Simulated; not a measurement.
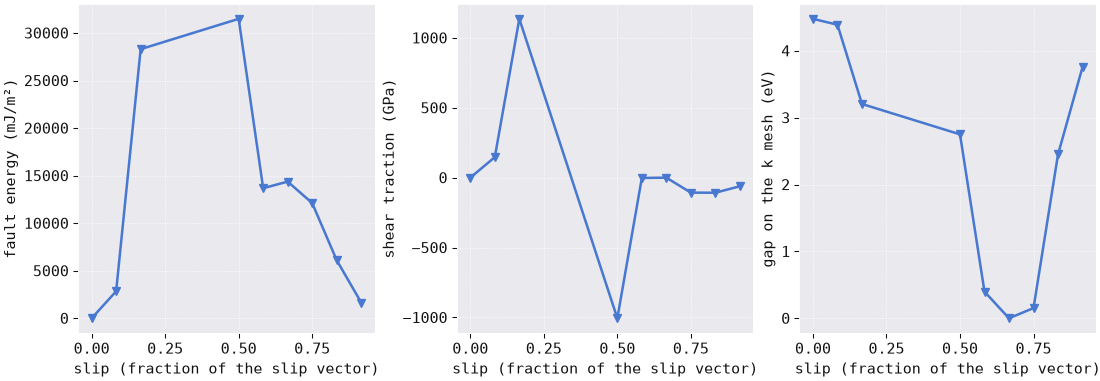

The figure shows the fault energy, shear traction and gap on the k mesh against slip for HfO₂, space group Fm-3m (No. 225).

The given structure:
```
CELL_PARAMETERS angstrom
2.52916 -2.52916 0.00000
2.52916 0.00000 -2.52916
5.05832 5.05832 5.05832
ATOMIC_POSITIONS crystal
Hf 0.00000 0.00000 0.70835
Hf 0.33333 0.33333 0.37502
Hf 0.66667 0.66667 0.04168
O 0.66667 0.66667 0.29168
O 0.00000 0.00000 0.95835
O 0.33333 0.33333 0.62502
O 0.66667 0.66667 0.79168
O 0.00000 0.00000 0.45835
O 0.33333 0.33333 0.12502
```

Computed with an electronic-structure code: rigid slide of a crystal across a plane by tilting cell vector c, one fault a cell, unrelaxed, by plane-wave density functional theory with PAW datasets, free energies less that of the undisturbed cell; scalar-relativistic. Level: r2SCAN, no spin polarisation.

```csv
setting,value
wave cutoff,500 eV
k mesh,7×7×3
occupations,Gaussian
smearing width,0.05 eV
k shift,"(0, 0, 0) (mesh steps)"
start,relaxed
height of the cut,0 (fraction of cell vector c)
slip vector,"(1, 1) (multiples of cell vectors a and b)"
```

### How high is the barrier to slip, and is there a metastable fault?

The highest fault energy among the points, a lower bound to the barrier to rigid slip along this vector, is 31500 mJ/m² at slip 0.5; a local minimum of 13700 mJ/m² at slip 0.583 lies on this line, which needn't make it a metastable fault.

### Read off the course of the shear traction.

It goes from 0 GPa at slip 0.0000 to −61 GPa at 0.9167, not monotonically, with a high of 1136 GPa at 0.1667 and a low of −1006 GPa at 0.5000.

### How does the gap on the k mesh respond?

It is zero at slip 0.6667 and open elsewhere, at most 4.477 eV at 0.0000.

### What does the calculation give for the spacing at cut?

0.73 Å.

Caveats: atoms far too close at some points of the scan; gap closes along the scan on a mesh chosen for the insulator; odd k mesh can miss points on the zone edge.

Time and hardware: 9 of the runs behind this (r2SCAN single point; inputs of 9 atoms) took 14 to 68 s of wall time each (median 36 s), on 2 threads of Intel Xeon at 2.7 GHz. Launch command: `dft run input.yaml --threads 2 --pin off --max-ram 5120MiB --backend cpu --events-out ev --progress --plain --runs-dir out`. The hosts were shared, so the times are rough. The program was a development build.
